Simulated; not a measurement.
# Ta2N: a changed input and its effect

System: Ta2N (P-3m1, 3 atoms in the cell).
Method of run A: DFT PBE, scalar-relativistic, plane waves, PAW, spin-polarised.

The structure derives from a Materials Project entry. Text and figures count atoms from 1; the logs count them from 0 in places.

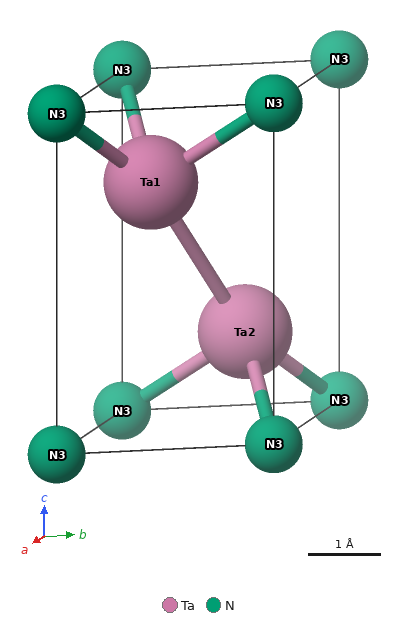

The structure (ball-and-stick view of the cell of the calculation, seen slightly off an axis; atoms are numbered from 1 in the order of the input).

**The input, run A**
```yaml
crystal:
  lattice:
    - [3.112861506, 0.0, 0.0]
    - [-1.556430753, 2.6958171426, 0.0]
    - [0.0, 0.0, 4.869841]
  atoms:
    - { symbol: Ta, position: [0.66666667, 0.33333333, 0.745289], spin: 1.0 }
    - { symbol: Ta, position: [0.33333333, 0.66666667, 0.254711], spin: 1.0 }
    - { symbol: "N", position: [0.0, 0.0, 0.0] }
basis:
  ecutwfc: 420
kpoints:
  mp_grid: { grid: [6, 6, 4] }
hamiltonian:
  xc: pbe
scf:
  occupations: { method: gaussian, width: 0.1 }
  lower_state_search: "off"
output:
  forces: true
  stress: true
  eigenvalues: true
  populations: true
magnetization:
  spin_polarized: true
```

Launched with:
```bash
dft run input.yaml --threads 1 --pin off --max-ram 2560MiB --backend cpu --events-out ev --progress --plain --runs-dir out
```

Hardware: 1 thread of Intel Xeon (Granite Rapids), 32 GiB of memory available, shared host.

**Output, shortened to warnings, some set-up lines, iterations and results (run A)**
```
WARN: the starting moments were not kept: the SCF closed with an absolute magnetisation of 1.7e-6 μB, where they sum to 2 μB in size (2 sites). That is at most 0.1 of that sum. Measured as dr2_m measures the in/out step, that magnetisation stands 2.9e-13 eV from none, at or under the dr2_threshold of 1.0e-7 eV: it is no larger than a step whose dr2_m would equal this threshold. The system may …
Basis set: ecut = 420 eV, 797 PW (Γ), exchange–correlation on 48×48×72 points (8 copies of the dense FFT grid, shifted against one another)
Symmetry: 12 space group operations
k-points: 24 of 144
Initial density: superposition of atomic densities (chi_scale 0.1, normalization cell, long waves kept (reshape's long-wave potential 0.06 eV rms))
[...]
SCF iter   1: F=—  HF=-20251.457483 eV  |F-HF|=—  |Δ(HF+E_count)|=         —  Δρ=5.15e-2 (↑5.15e-2 ↓4.58e-2)  dr2=3.40e0  dr2_m=5.99e-1  M=0.294 μB ∫|m|=0.352 μB  β_m=0.30  …
SCF iter   2: F=—  HF=-20251.280701 eV  |F-HF|=—  |Δ(HF+E_count)|=   1.77e-1  Δρ=3.81e-2 (↑3.81e-2 ↓3.36e-2)  dr2=2.08e0  dr2_m=3.17e-1  M=0.213 μB ∫|m|=0.267 μB  β_m=0.30  …
SCF iter   3: F=—  HF=-20250.872346 eV  |F-HF|=—  |Δ(HF+E_count)|=   4.08e-1  Δρ=2.27e-2 (↑2.27e-2 ↓2.24e-2)  dr2=1.11e-1  dr2_m=1.68e-1  M=0.148 μB ∫|m|=0.191 μB  β_m=0.30  …
SCF iter   4: F=—  HF=-20250.869173 eV  |F-HF|=—  |Δ(HF+E_count)|=   3.17e-3  Δρ=1.63e-2 (↑1.52e-2 ↓1.63e-2)  dr2=8.84e-3  dr2_m=9.01e-2  M=0.101 μB ∫|m|=0.140 μB  β_m=0.30  …
SCF iter   5: F=—  HF=-20250.885397 eV  |F-HF|=—  |Δ(HF+E_count)|=   1.62e-2  Δρ=1.18e-2 (↑1.11e-2 ↓1.18e-2)  dr2=4.25e-3  dr2_m=4.76e-2  M=0.077 μB ∫|m|=0.110 μB  β_m=0.30  …
[... 5 lines ...]
SCF iter  11: F=—  HF=-20250.906682 eV  |F-HF|=—  |Δ(HF+E_count)|=   7.56e-6  Δρ=3.99e-5 (↑3.99e-5 ↓1.66e-5)  dr2=1.24e-6  dr2_m=6.40e-8  M=-0.000 μB ∫|m|=0.000 μB  β_m=0.79  …
SCF iter  12: F=-20250.906682 eV  HF=-20250.906682 eV  |F-HF|=5.83e-9  |Δ(HF+E_count)|=   2.33e-7  Δρ=9.40e-6 (↑6.10e-6 ↓9.40e-6)  dr2=1.48e-8  dr2_m=2.05e-8  M=-0.000 μB …
SCF iter  13: F=-20250.906682 eV  HF=-20250.906682 eV  |F-HF|=9.09e-11  |Δ(HF+E_count)|=   2.00e-8  Δρ=9.54e-7 (↑8.11e-7 ↓9.54e-7)  dr2=3.41e-10  dr2_m=2.56e-10  M=-0.000 μB …
SCF iter  14: F=-20250.906682 eV  HF=-20250.906682 eV  |F-HF|=1.46e-11  |Δ(HF+E_count)|=  3.31e-10  Δρ=1.18e-7 (↑1.18e-7 ↓1.11e-7)  dr2=3.24e-11  dr2_m=1.55e-12  M=-0.000 μB …
SCF 1 converged in 14 iterations: F = -20250.906682 eV  dr2 = 3.24e-11
SCF converged after 14 iterations
Magnetization: -0.0000 μB (15.5000 up, 15.5000 down)
Absolute magnetization: 0.0000 μB (∫|ρ↑−ρ↓|, with the PAW one-centre terms)
Spin contamination: 0.0000 ħ² per cell (⟨S²⟩ above its minimum at these occupations)
Per-site moments (μB) at R_I (Å): [(-2.354523162198763e-7, 0.9007781886800433), (-2.3545231637473144e-7, 0.9007781886800433), (-1.5715609602308394e-8, 0.9007781886800433)]
Free energy (F): -20250.906682 eV
Harris-Foulkes:  -20250.906682 eV  (|F-HF|=1.46e-11)
Internal energy: -20250.900482 eV  (E = F + TS)
E sigma→0 (E₀):  -20250.903582 eV
Entropy (-TS):   -0.006199 eV (-2.066 meV/atom)
Fermi energy:    19.678742 eV
--- Per-component energies (eV) ---
  E_band       = -180.403945
  E_kinetic    = 863.920909
  E_local      = -1249.469903  (includes V_loc(G=0)·N_el)
  E_nonlocal   = 73.437719
  E_hartree    = 431.419634
  E_xc         = -497.993905
  E_vxc        = -485.856272  (∫ρ·V_xc dr)
  E_paw        = -16920.520856  (= ΣΔE_a)
  E_vpaw       = -245.276136  (= ΣTr[D̂ρ^β])
  E_aug_tail   = 0.000404  (compensation charges beyond the density's cutoff)
  E_ewald      = -2951.694484
  E_smearing   = -0.006199  (= −TS)
  E_closure    = 0.000000  (closes the sum)
  Σ components = -20250.906682   (vs F -20250.906682, Δ=0.00e0)
--- Forces (eV/Å), atoms counted from 1 ---
  atom   1  Ta    -0.00000000    -0.00000000     0.27820998
  atom   2  Ta    -0.00000000     0.00000000    -0.27820998
  atom   3  N      0.00000000     0.00000000     0.00000000
  max |Σ_I F_I| component: 7.40e-17 eV/Å
--- Stress (GPa, compression-positive) ---
       -1.398189       0.000000       0.000000
        0.000000      -1.398189      -0.000000
        0.000000      -0.000000      -0.787075
  P = ⅓ Tr σ = -1.1945 GPa (-11.945 kbar)
--- Löwdin populations: 3 sites ---
  site symbol       q [e]    m [muB]
     0     Ta     12.5602    -0.0000
     1     Ta     12.5602    -0.0000
     2      N      5.6694     0.0000
  spilling = 0.006781 (of n_electrons = 31.000000)
```

For run B the input was changed thus:
```diff
-    - { symbol: Ta, position: [0.66666667, 0.33333333, 0.745289], spin: 1.0 }
-    - { symbol: Ta, position: [0.33333333, 0.66666667, 0.254711], spin: 1.0 }
+    - { symbol: Ta, position: [0.66666667, 0.33333333, 0.745289] }
+    - { symbol: Ta, position: [0.33333333, 0.66666667, 0.254711] }
-  populations: true
-magnetization:
-  spin_polarized: true
```

What does this change do to the results?

The energy is the same within 0.01 meV per atom. The SCF takes 6 iterations against 14. The two runs start from different initial densities, which also moves the count.

**Output, shortened to warnings, some set-up lines, iterations and results (run B)**
```
Basis set: ecut = 420 eV, 797 PW (Γ), exchange–correlation on 48×48×72 points (8 copies of the dense FFT grid, shifted against one another)
Symmetry: 12 space group operations
k-points: 24 of 144
Initial density: superposition of atomic densities (neutral atoms: chi_scale 0, normalization atom), corrected by the library's trained network
[...]
SCF iter   1: F=—  HF=-20250.908527 eV  |F-HF|=—  |Δ(HF+E_count)|=         —  Δρ=5.16e-3  dr2=1.06e-2  ethr=1.77e-3  ⟨swp⟩=5.1  Hψ=2161  notcnv=0
SCF iter   2: F=—  HF=-20250.906573 eV  |F-HF|=—  |Δ(HF+E_count)|=   1.95e-3  Δρ=2.41e-3  dr2=1.54e-3  ethr=3.43e-5  ⟨swp⟩=2.0  Hψ=745  notcnv=0
SCF iter   3: F=—  HF=-20250.906704 eV  |F-HF|=—  |Δ(HF+E_count)|=   1.30e-4  Δρ=8.72e-4  dr2=3.98e-4  ethr=4.95e-6  ⟨swp⟩=2.0  Hψ=734  notcnv=0
SCF iter   4: F=—  HF=-20250.906671 eV  |F-HF|=—  |Δ(HF+E_count)|=   3.30e-5  Δρ=2.09e-4  dr2=1.21e-5  ethr=1.28e-6  ⟨swp⟩=2.0  Hψ=668  notcnv=0
SCF iter   5: F=—  HF=-20250.906682 eV  |F-HF|=—  |Δ(HF+E_count)|=   1.07e-5  Δρ=3.60e-5  dr2=2.16e-7  ethr=3.91e-8  ⟨swp⟩=2.5  Hψ=711  notcnv=0
SCF iter   6: F=-20250.906682 eV  HF=-20250.906682 eV  |F-HF|=3.78e-10  |Δ(HF+E_count)|=   1.35e-7  Δρ=5.42e-6  dr2=4.90e-9  ethr=3.23e-10  ⟨swp⟩=6.0  Hψ=2012  notcnv=0
SCF 1 converged in 6 iterations: F = -20250.906682 eV  dr2 = 4.90e-9
SCF converged after 6 iterations
Free energy (F): -20250.906682 eV
Harris-Foulkes:  -20250.906682 eV  (|F-HF|=3.78e-10)
Internal energy: -20250.900482 eV  (E = F + TS)
E sigma→0 (E₀):  -20250.903582 eV
Entropy (-TS):   -0.006200 eV (-2.067 meV/atom)
Fermi energy:    19.678752 eV
--- Per-component energies (eV) ---
  E_band       = -180.403528
  E_kinetic    = 863.920808
  E_local      = -1249.469756  (includes V_loc(G=0)·N_el)
  E_nonlocal   = 73.437773
  E_hartree    = 431.419496
  E_xc         = -497.993879
  E_vxc        = -485.856245  (∫ρ·V_xc dr)
  E_paw        = -16920.520844  (= ΣΔE_a)
  E_vpaw       = -245.276075  (= ΣTr[D̂ρ^β])
  E_aug_tail   = 0.000404  (compensation charges beyond the density's cutoff)
  E_ewald      = -2951.694484
  E_smearing   = -0.006200  (= −TS)
  E_closure    = -0.000000  (closes the sum)
  Σ components = -20250.906682   (vs F -20250.906682, Δ=0.00e0)
--- Forces (eV/Å), atoms counted from 1 ---
  atom   1  Ta     0.00000000    -0.00000000     0.27821224
  atom   2  Ta     0.00000000     0.00000000    -0.27821224
  atom   3  N      0.00000000     0.00000000     0.00000000
  max |Σ_I F_I| component: 0.00e0 eV/Å
--- Stress (GPa, compression-positive) ---
       -1.398325      -0.000000       0.000000
        0.000000      -1.398325      -0.000000
        0.000000      -0.000000      -0.786966
  P = ⅓ Tr σ = -1.1945 GPa (-11.945 kbar)
```

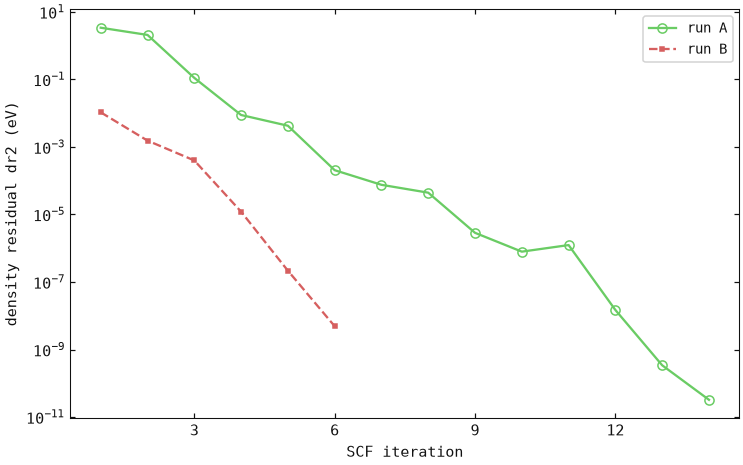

Convergence of the two runs: density residual dr2 against the SCF iteration. Run A takes 14 iterations in all, and run B takes 6.

**The two runs side by side**

```tsv
quantity	run A	run B
outcome	converged	converged
free energy per atom (eV)	−6750.3022	−6750.3022
energy per atom, smearing taken to zero (eV)	−6750.3012	−6750.3012
gap on the mesh (eV)	0.00	0.00
net moment of the cell (μB)	0.00	–
absolute moment of the cell (μB)	0.00	–
pressure (GPa)	−1.19	−1.19
largest force (eV/Å)	0.278	0.278
SCF iterations	14	6
irreducible k-points	24	24
plane waves at Γ	797	797
wall time (shared host)	2.4 s	0.71 s
```

For both runs: Spin–orbit coupling is left out, which matters for Ta. For run A: Warnings: starting moments were lost or changed. For run B: The cell holds an odd number of electrons but the run has no spin polarisation.
